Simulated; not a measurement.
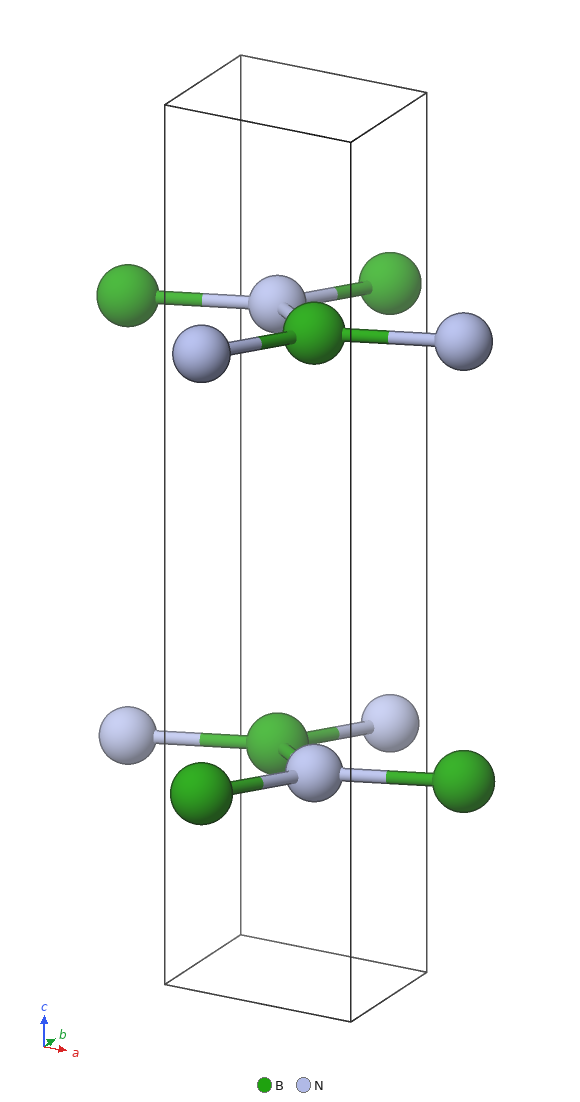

The structure above is drawn in ball-and-stick style and viewed slightly off an axis. The edges of the conventional unit cell are marked. Atoms outside the box are added where they are bonded to one inside.

The composition is BN.

What does the coordination shell of N look like?

Answer. Each N has three B in a trigonal planar arrangement.

What lies around B?

Answer. Three N in a trigonal planar arrangement.

How do the bonded atoms link up through the crystal?

Answer. The bonds build BN layers parallel to (001).

It goes back to a structure as deposited in the Crystallography Open Database. Earlier steps of the study may have refined or changed the cell and positions. It went into a calculation with the program.

The PBE phonon run behind this needed 3 min on 2 threads of Arm Neoverse V1, with a peak memory of 1.2 GiB. The host was shared, and the program was a development build.
